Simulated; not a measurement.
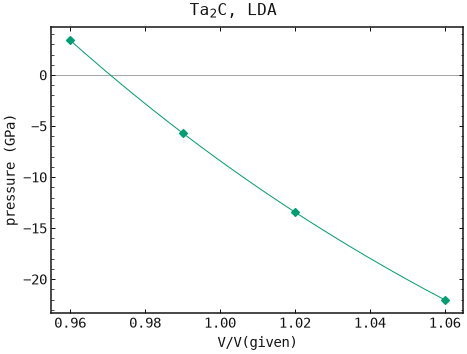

The picture above shows the pressure against V/V(given) for Ta₂C, space group P-3m1 (No. 164).

Starting cell:
```
CELL_PARAMETERS angstrom
3.10590 0.00000 0.00000
-1.55300 2.68980 0.00000
0.00000 0.00000 4.94640
ATOMIC_POSITIONS crystal
Ta 0.33333 0.66667 0.25200
Ta 0.66667 0.33333 0.74800
C 0.00000 0.00000 0.00000
```

How it was computed, with an electronic-structure code: periodic Kohn-Sham DFT of a crystal at fixed atoms, scaled to the stated factor times the given cell; pressure positive in compression. Level: LDA.

- method: all-electron PAW
- relativity: scalar
- k mesh: 15×15×8
- occupations: Fermi–Dirac
- smearing width: 0.03 eV
- nucleus: Gaussian

V(given) is 13.77 Å³/atom.

From this curve and the settings, what does the calculation give for the largest field gradient Vzz at the same points?

The largest field gradient Vzz rises from −8.365 1e21 V/m² at V/V(given) 0.96 to −7.920 1e21 V/m² at 1.06.

```
V/V(given)  largest field gradient Vzz (1e21 V/m²)
      0.96                                  -8.365
      0.99                                  -8.230
      1.02                                  -8.098
      1.06                                  -7.920
```

Note: field gradient without spin-orbit coupling on heavy atoms; no gap: field gradients move with the k mesh; no spin-orbit coupling on heavy atoms; the atomic fractions, and in a volume scan the shape, are frozen while scaling, which makes layered, chain and framework solids too stiff.

Timing: 4 timed runs behind this (inputs of 3 atoms) took 64 to 67 s of wall time each, on one thread of Intel Xeon Platinum 8488C (Sapphire Rapids). Launch command: `dft run input.yaml --threads 1 --pin off --max-ram 4096MiB --backend cpu --events-out ev --progress --plain --runs-dir out`. The hosts were shared, so the times are rough. The program was a development build.
